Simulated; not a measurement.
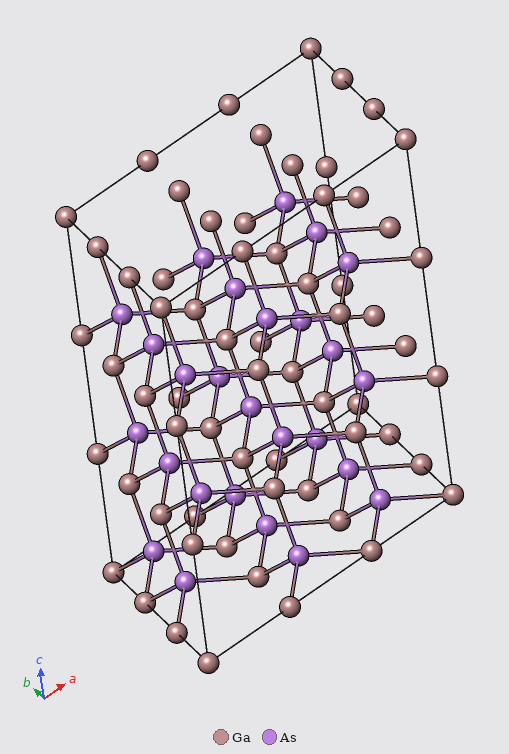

This ball-and-stick model is shown slightly off an axis. The simulation cell is drawn as a box.

Bonds are drawn for As–Ga up to 3.08 Å (cut-off distances).

The composition is Ga₂₇As₂₆.

Question: Give the coordination environment of As.

Answer: Four Ga in a tetrahedral arrangement.

Question: Describe the bonded network.

Answer: The bonds build a three-dimensional framework.

The structure comes from a structure as deposited in the Crystallography Open Database, repeated into a supercell with a point defect put in. Earlier steps of the study may have refined or changed the cell and positions. It was run through an electronic-structure code as a DFT input.

The run behind this (53 atoms in its input) took 1.7 min on 4 threads of Intel Xeon Platinum 8375C (Ice Lake), with a peak memory of 7.8 GiB. The host was shared, so the time is rough. The program was a development build.
